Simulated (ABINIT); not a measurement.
**Phonon calculation, with input and output: LaAg (part 2 of 2)**

LaAg (Pm-3m, 2 atoms in the cell); Kohn-Sham DFT of a periodic cell, PBEsol, spin-orbit coupling, JTH PAW PBE v2.0, no spin polarisation (ABINIT 10.8.3); cutoff 408.17 eV, 2×2×2 k-mesh, Gaussian smearing of 0.136 eV. The structure derives from an entry of the Crystallography Open Database. Some settings of this run were made unusual or wrong on purpose. The geometry was changed: volume scaled by 1.04.

Geometry of the input (Å; fractional positions):
```
3.8095  0.0000  0.0000
0.0000  3.8095  0.0000
0.0000  0.0000  3.8095
La 0.5000  0.5000  0.5000
Ag 0.0000  0.0000  0.0000
```

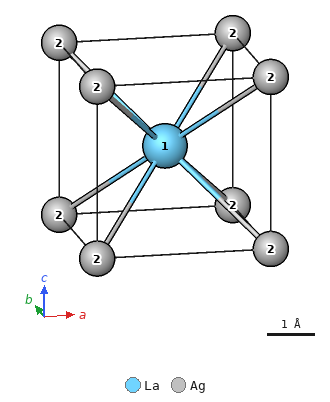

**Figure 1.** The structure as given in the input (ball-and-stick view of the cell of the calculation, seen slightly off an axis; atoms are numbered from 1 in the order of the input).

## The program's output, continued
```
 cartesian forces (eV/Angstrom) at end:
    1     -0.00000000000000    -0.00000000000000    -0.00000000000000
    2     -0.00000000000000    -0.00000000000000    -0.00000000000000
 frms,max,avg= 0.0000000E+00 0.0000000E+00   0.000E+00  0.000E+00  0.000E+00 e/A
 length scales=  7.198872669675  7.198872669675  7.198872669675 bohr
              =  3.809479358400  3.809479358400  3.809479358400 angstroms
 Fermi (or HOMO) energy (hartree) =   0.15067   Average Vxc (hartree)=  -0.39566
 Eigenvalues (hartree) for nkpt=   4  k points:
 kpt#   1, nband= 40, wtk=  0.12500, kpt=  0.0000  0.0000  0.0000 (reduced coord)
  -1.06314   -1.06314   -0.51179   -0.51179   -0.42406   -0.42406   -0.42406   -0.42406
  -0.05076   -0.05076   -0.05076   -0.05076   -0.04474   -0.04474   -0.02565   -0.02565
  -0.02565   -0.02565   -0.01708   -0.01708    0.15651    0.15651    0.15651    0.15651
   0.20542    0.20542    0.20542    0.20542    0.20740    0.20740    0.21210    0.21210
   0.21477    0.21477    0.21477    0.21477    0.22071    0.22071    0.31537    0.31537
      occupation numbers for kpt#   1
   1.00000    1.00000    1.00000    1.00000    1.00000    1.00000    1.00000    1.00000
   1.00000    1.00000    1.00000    1.00000    1.00000    1.00000    1.00000    1.00000
   1.00000    1.00000    1.00000    1.00000    0.04939    0.04939    0.04939    0.04939
   0.00000    0.00000    0.00000    0.00000    0.00000    0.00000    0.00000    0.00000
   0.00000    0.00000    0.00000    0.00000    0.00000    0.00000    0.00000    0.00000
 prteigrs : prtvol=0 or 1, do not print more k-points.

--- !EnergyTerms
iteration_state     : {dtset: 1, }
comment             : Components of total free energy in Hartree
kinetic             :  1.98193197881755E+01
hartree             :  1.14913426698499E+01
xc                  : -2.26235913085575E+01
Ewald energy        : -6.11689173563937E+01
psp_core            :  6.13218798554540E+00
local_psp           : -3.06025772059879E+01
PAW spherical_terms :  6.64665324625548E+00
internal            : -7.03055821811129E+01
'-kT*entropy'       : -1.26910220561203E-03
total_energy        : -7.03068512833185E+01
total_energy_eV     : -1.91314688600912E+03
...

--- !EnergyTermsDC
iteration_state     : {dtset: 1, }
comment             : '"Double-counting" decomposition of free energy'
band_energy         : -4.88750822432759E+00
Ewald energy        : -6.11689173563937E+01
psp_core            :  6.13218798554540E+00
xc_dc               : -2.16876565047553E+01
PAW spherical_terms :  1.13063119188182E+01
internal            : -7.03055821811130E+01
'-kT*entropy'       : -1.26910220561203E-03
total_energy_dc     : -7.03068512833186E+01
total_energy_dc_eV  : -1.91314688600913E+03
...

--- !EnergyTermsWithPAWCore
iteration_state     : {dtset: 1, }
comment             : 'Components of total free energy, including PAW core contributions'
Total energy        : -1.38038961217905E+04
Total energy DC     : -1.38038961217905E+04
Total energy (eV)   : -3.75623149069440E+05
Total energy DC (eV): -3.75623149069440E+05
...

 Cartesian components of stress tensor (hartree/bohr^3)
  sigma(1 1)=  2.16315076E-04  sigma(3 2)=  0.00000000E+00
  sigma(2 2)=  2.16315076E-04  sigma(3 1)=  0.00000000E+00
  sigma(3 3)=  2.16315076E-04  sigma(2 1)=  0.00000000E+00

-Cartesian components of stress tensor (GPa)         [Pressure= -6.3642E+00 GPa]
- sigma(1 1)=  6.36420925E+00  sigma(3 2)=  0.00000000E+00
- sigma(2 2)=  6.36420925E+00  sigma(3 1)=  0.00000000E+00
- sigma(3 3)=  6.36420925E+00  sigma(2 1)=  0.00000000E+00

================================================================================
== DATASET  2 ==================================================================

--- !DatasetInfo
iteration_state: {dtset: 2, }
dimensions: {natom: 2, nkpt: 8, mband: 40, nsppol: 1, nspinor: 2, nspden: 1, mpw: 1064, }
cutoff_energies: {ecut:  15.0, pawecutdg:  30.0, }
electrons: {nelect:   2.20000000E+01, charge:   0.00000000E+00, occopt:   7.00000000E+00, tsmear:   4.99791000E-03, }
meta: {optdriver: 1, rfphon: 1, }
...

 mkfilename : getwfk/=0, take file _WFK from output of DATASET   1.

 Real(R)+Recip(G) space primitive vectors, cartesian coordinates (Bohr,Bohr^-1):
 R(1)=  7.1988727  0.0000000  0.0000000  G(1)=  0.1389106  0.0000000  0.0000000
 R(2)=  0.0000000  7.1988727  0.0000000  G(2)=  0.0000000  0.1389106  0.0000000
 R(3)=  0.0000000  0.0000000  7.1988727  G(3)=  0.0000000  0.0000000  0.1389106
 Unit cell volume ucvol=  3.7307271E+02 bohr^3
 Angles (23,13,12)=  9.00000000E+01  9.00000000E+01  9.00000000E+01 degrees
 setup1 : take into account q-point for computing boxcut.

 Coarse grid specifications (used for wave-functions):

 getcut: wavevector=  0.0000  0.0000  0.0000  ngfft=  27  27  27
         ecut(hartree)=     15.000   => boxcut(ratio)=   2.07156

 Fine grid specifications (used for densities):

 getcut: wavevector=  0.0000  0.0000  0.0000  ngfft=  36  36  36
         ecut(hartree)=     30.000   => boxcut(ratio)=   2.02821
--------------------------------------------------------------------------------

 ==>  initialize data related to q vector <==

 The list of irreducible perturbations for this q vector is:
    1)    idir= 1    ipert=   1
    2)    idir= 1    ipert=   2

================================================================================

 The perturbation idir=   2  ipert=   1 is
 symmetric of a previously calculated perturbation.
 So, its SCF calculation is not needed.

 The perturbation idir=   3  ipert=   1 is
 symmetric of a previously calculated perturbation.
 So, its SCF calculation is not needed.

 The perturbation idir=   2  ipert=   2 is
 symmetric of a previously calculated perturbation.
 So, its SCF calculation is not needed.

 The perturbation idir=   3  ipert=   2 is
 symmetric of a previously calculated perturbation.
 So, its SCF calculation is not needed.

--------------------------------------------------------------------------------
 Perturbation wavevector (in red.coord.)   0.000000  0.000000  0.000000
 Perturbation : displacement of atom   1   along direction   1
 Found     4 symmetries that leave the perturbation invariant.
 symkpt : the number of k-points, thanks to the symmetries,
 is reduced to     6 .

--------------------------------------------------------------------------------

--------------------------------------------------------------------------------

 dfpt_looppert : total number of electrons, from k and k+q
  fully or partially occupied states are    2.200000E+01 and    2.200000E+01.
 Initialisation of the first-order wave-functions :
  ireadwf=   0

--- !BeginCycle
iteration_state: {dtset: 2, }
solver: {iscf: 7, nstep: 75, nline: 4, wfoptalg: 10, }
tolerances: {tolvrs: 1.00E-08, }
...

     iter   2DEtotal(Ha)        deltaE(Ha) residm    vres2
-ETOT  1   400.20895345169     -1.897E+02 3.705E+01 1.010E+06
 ETOT  2   16.089424751742     -3.841E+02 8.197E+00 4.233E+04
 ETOT  3   2.2195956986552     -1.387E+01 1.006E+00 1.171E+03
 ETOT  4   1.8358525891798     -3.837E-01 1.951E-02 2.116E+01
 ETOT  5   1.8284123294586     -7.440E-03 3.198E-03 2.728E+00
 ETOT  6   1.8272483508804     -1.164E-03 1.212E-04 1.139E-01
 ETOT  7   1.8272065417810     -4.181E-05 5.464E-05 1.498E-03
 ETOT  8   1.8272064241256     -1.177E-07 1.912E-06 8.982E-04
 ETOT  9   1.8272060744068     -3.497E-07 7.033E-07 4.630E-05
 ETOT 10   1.8272060490647     -2.534E-08 3.667E-08 3.632E-06
 ETOT 11   1.8272060470686     -1.996E-09 1.315E-08 3.259E-08
 ETOT 12   1.8272060470659     -2.615E-12 1.294E-09 1.754E-09

 At SCF step   12       vres2   =  1.75E-09 < tolvrs=  1.00E-08 =>converged.
================================================================================

 ----iterations are completed or convergence reached----

 Mean square residual over all n,k,spin=   32.139E-12; max=  12.943E-10

 2DEtotal=    0.1827206047E+01 Ha. Also 2DEtotal=    0.497208094977E+02 eV
    (2DErelax=   -5.8812962176E+02 Ha. 2DEnonrelax=    5.8995682781E+02 Ha)
    (  non-var. 2DEtotal :    1.8272088844E+00 Ha)

--------------------------------------------------------------------------------
 Perturbation wavevector (in red.coord.)   0.000000  0.000000  0.000000
 Perturbation : displacement of atom   2   along direction   1
 Found     4 symmetries that leave the perturbation invariant.
 symkpt : the number of k-points, thanks to the symmetries,
 is reduced to     6 .

--------------------------------------------------------------------------------

--------------------------------------------------------------------------------

 dfpt_looppert : total number of electrons, from k and k+q
  fully or partially occupied states are    2.200000E+01 and    2.200000E+01.
 Initialisation of the first-order wave-functions :
  ireadwf=   0

--- !BeginCycle
iteration_state: {dtset: 2, }
solver: {iscf: 7, nstep: 75, nline: 4, wfoptalg: 10, }
tolerances: {tolvrs: 1.00E-08, }
...

     iter   2DEtotal(Ha)        deltaE(Ha) residm    vres2
-ETOT  1   887.09099154984     -5.441E+02 7.177E+00 2.263E+06
 ETOT  2   56.805407043827     -8.303E+02 6.823E-01 1.342E+05
 ETOT  3   1.9135328195858     -5.489E+01 1.850E-01 5.024E+02
 ETOT  4   1.7307063920246     -1.828E-01 4.629E-03 6.177E+01
 ETOT  5   1.7115585437749     -1.915E-02 8.983E-04 1.351E+00
 ETOT  6   1.7110830729915     -4.755E-04 1.316E-05 6.941E-02
 ETOT  7   1.7110616415701     -2.143E-05 4.254E-06 1.551E-03
 ETOT  8   1.7110611429069     -4.987E-07 3.865E-07 1.334E-04
 ETOT  9   1.7110610985390     -4.437E-08 8.771E-08 1.771E-05
 ETOT 10   1.7110610923303     -6.209E-09 9.850E-09 2.119E-06
 ETOT 11   1.7110610915727     -7.576E-10 2.293E-09 6.242E-08
 ETOT 12   1.7110610915368     -3.593E-11 2.935E-10 4.410E-09

 At SCF step   12       vres2   =  4.41E-09 < tolvrs=  1.00E-08 =>converged.
================================================================================

 ----iterations are completed or convergence reached----

 Mean square residual over all n,k,spin=   41.796E-13; max=  29.348E-11

 2DEtotal=    0.1711061092E+01 Ha. Also 2DEtotal=    0.465603442523E+02 eV
    (2DErelax=   -1.4294326948E+03 Ha. 2DEnonrelax=    1.4311437559E+03 Ha)
    (  non-var. 2DEtotal :    1.7110571415E+00 Ha)

================================================================================

 ---- first-order wavefunction calculations are completed ----

 ==> Compute Derivative Database <==

  Dynamical matrix, in cartesian coordinates,
   if specified in the inputs, asr has been imposed
     j1       j2             matrix element
  dir pert dir pert     real part    imaginary part

   1    1   1    1         0.0330773461         0.0000000000
   1    1   1    2        -0.0330773461         0.0000000000

   2    1   2    1         0.0330773461         0.0000000000
   2    1   2    2        -0.0330773461         0.0000000000

   3    1   3    1         0.0330773461         0.0000000000
   3    1   3    2        -0.0330773461         0.0000000000

   1    2   1    1        -0.0330772638         0.0000000000
   1    2   1    2         0.0330772638         0.0000000000

   2    2   2    1        -0.0330772638         0.0000000000
   2    2   2    2         0.0330772638         0.0000000000

   3    2   3    1        -0.0330772638         0.0000000000
   3    2   3    2         0.0330772638         0.0000000000

  Phonon wavevector (reduced coordinates) :  0.00000  0.00000  0.00000
 Phonon energies in Hartree :
   0.000000E+00  0.000000E+00  0.000000E+00  5.466734E-04  5.466734E-04
   5.466734E-04
 Phonon frequencies in cm-1    :
   0.000000E+00  0.000000E+00  0.000000E+00  1.199810E+02  1.199810E+02
   1.199810E+02

== END DATASET(S) ==============================================================
================================================================================

 -outvars: echo values of variables after computation  --------
            acell      7.1988726697E+00  7.1988726697E+00  7.1988726697E+00 Bohr
           etotal1    -7.0306851283E+01
           etotal2     1.7110610915E+00
            fcart1    -0.0000000000E+00 -0.0000000000E+00 -0.0000000000E+00
                      -0.0000000000E+00 -0.0000000000E+00 -0.0000000000E+00
            fcart2     0.0000000000E+00  0.0000000000E+00  0.0000000000E+00
                       0.0000000000E+00  0.0000000000E+00  0.0000000000E+00
           strten1     2.1631507557E-04  2.1631507557E-04  2.1631507557E-04
                       0.0000000000E+00  0.0000000000E+00  0.0000000000E+00
           strten2     0.0000000000E+00  0.0000000000E+00  0.0000000000E+00
                       0.0000000000E+00  0.0000000000E+00  0.0000000000E+00
           xangst      1.9047396792E+00  1.9047396792E+00  1.9047396792E+00
                       0.0000000000E+00  0.0000000000E+00  0.0000000000E+00
             xred      5.0000000000E-01  5.0000000000E-01  5.0000000000E-01
                       0.0000000000E+00  0.0000000000E+00  0.0000000000E+00
 Calculation completed.
```

## File anaddb.abo
```
.Version 10.8.3 of ANADDB
================================================================================

 -outvars_anaddb: echo values of input variables ----------------------

 Miscellaneous information :
       eivec         1
         asr         1
      chneut         0
 First list of wavevector (reduced coord.) :
       nph1l         1
       qph1l
                     0.00000000E+00  0.00000000E+00  0.00000000E+00    1.000E+00

================================================================================

 read the DDB information and perform some checks

  ==== Info on the Cryst% object ====
 Real(R)+Recip(G) space primitive vectors, cartesian coordinates (Bohr,Bohr^-1):
 R(1)=  7.1988727  0.0000000  0.0000000  G(1)=  0.1389106  0.0000000  0.0000000
 R(2)=  0.0000000  7.1988727  0.0000000  G(2)=  0.0000000  0.1389106  0.0000000
 R(3)=  0.0000000  0.0000000  7.1988727  G(3)=  0.0000000  0.0000000  0.1389106
 Unit cell volume ucvol=  3.7307271E+02 bohr^3
 Angles (23,13,12)=  9.00000000E+01  9.00000000E+01  9.00000000E+01 degrees
 Time-reversal symmetry is present
 Reduced atomic positions [iatom, xred, symbol]:
    1)    0.5000000  0.5000000  0.5000000  La
    2)    0.0000000  0.0000000  0.0000000  Ag

 DDB file with 3 blocks has been read.

================================================================================

 Treat the first list of vectors

  Phonon wavevector (reduced coordinates) :  0.00000  0.00000  0.00000
 Phonon energies in Hartree :
   0.000000E+00  0.000000E+00  0.000000E+00  5.466734E-04  5.466734E-04
   5.466734E-04
 Phonon frequencies in cm-1    :
   0.000000E+00  0.000000E+00  0.000000E+00  1.199810E+02  1.199810E+02
   1.199810E+02

 Eigendisplacements
 (will be given, for each mode : in cartesian coordinates
   for each atom the real part of the displacement vector,
   then the imaginary part of the displacement vector - absolute values smaller than 1.0d-7 are set to zero)
  Mode number    1   Energy    0.000000E+00
 Attention : low frequency mode.
   (Could be unstable or acoustic mode)
   1  0.00000000E+00  0.00000000E+00  1.49097471E-03
      0.00000000E+00  0.00000000E+00  0.00000000E+00
   2  0.00000000E+00  0.00000000E+00  1.49097656E-03
      0.00000000E+00  0.00000000E+00  0.00000000E+00
  Mode number    2   Energy    0.000000E+00
 Attention : low frequency mode.
   (Could be unstable or acoustic mode)
   1  0.00000000E+00  1.49097471E-03  0.00000000E+00
      0.00000000E+00  0.00000000E+00  0.00000000E+00
   2  0.00000000E+00  1.49097656E-03  0.00000000E+00
      0.00000000E+00  0.00000000E+00  0.00000000E+00
  Mode number    3   Energy    0.000000E+00
 Attention : low frequency mode.
   (Could be unstable or acoustic mode)
   1  1.49097471E-03  0.00000000E+00  0.00000000E+00
      0.00000000E+00  0.00000000E+00  0.00000000E+00
   2  1.49097656E-03  0.00000000E+00  0.00000000E+00
      0.00000000E+00  0.00000000E+00  0.00000000E+00
  Mode number    4   Energy    5.466734E-04
   1  0.00000000E+00  0.00000000E+00  1.31388638E-03
      0.00000000E+00  0.00000000E+00  0.00000000E+00
   2  0.00000000E+00  0.00000000E+00 -1.69193347E-03
      0.00000000E+00  0.00000000E+00  0.00000000E+00
  Mode number    5   Energy    5.466734E-04
   1  0.00000000E+00  1.31388638E-03  0.00000000E+00
      0.00000000E+00  0.00000000E+00  0.00000000E+00
   2  0.00000000E+00 -1.69193347E-03  0.00000000E+00
      0.00000000E+00  0.00000000E+00  0.00000000E+00
  Mode number    6   Energy    5.466734E-04
   1  1.31388638E-03  0.00000000E+00  0.00000000E+00
      0.00000000E+00  0.00000000E+00  0.00000000E+00
   2 -1.69193347E-03  0.00000000E+00  0.00000000E+00
      0.00000000E+00  0.00000000E+00  0.00000000E+00

 Analysis of degeneracies and characters (maximum tolerance=1.00E-06 a.u.)
 For each vibration mode, or group of modes if degenerate,
 the characters are given for each symmetry operation (see the list in the log file).
 Symmetry characters of vibration mode #   1
       degenerate with vibration modes #   2 to    3
  3.0 -1.0 -1.0 -1.0 -1.0  1.0 -1.0  1.0 -0.0 -0.0  0.0  0.0 -1.0  1.0  1.0 -1.0
 -0.0  0.0  0.0 -0.0 -1.0 -1.0  1.0  1.0
 Symmetry characters of vibration mode #   4
       degenerate with vibration modes #   5 to    6
  3.0 -1.0 -1.0 -1.0 -1.0  1.0 -1.0  1.0 -0.0 -0.0  0.0  0.0 -1.0  1.0  1.0 -1.0
 -0.0  0.0  0.0 -0.0 -1.0 -1.0  1.0  1.0

================================================================================

 anaddb : the run completed successfully.
```

## What the run reported

```json
{"quantity": "outcome", "value": "converged"}
{"quantity": "space group (tolerance 0.01 Å)", "value": "Pm-3m (221)"}
{"quantity": "electrons treated", "value": "22"}
{"quantity": "free energy", "value": "−1913.1469 eV"}
{"quantity": "Fermi energy of the self-consistent step", "value": "4.100 eV"}
{"quantity": "gap on the k-point mesh", "value": "none (metallic)"}
{"quantity": "pressure", "value": "−6.36 GPa"}
{"quantity": "largest force (length of the vector)", "value": "under 0.001 eV/Å"}
{"quantity": "hardware", "value": "1 thread of Arm Neoverse V1, 24 GiB of memory available, shared host"}
{"quantity": "wall time", "value": "2 min"}
{"quantity": "peak memory", "value": "0.19 GiB"}
```

## What went wrong

Some settings of this run were drawn to be unusual or wrong (ngkpt set to [2, 2, 2] (from [8, 8, 8])). It converged; results that depend on the unusual settings are not reference values.
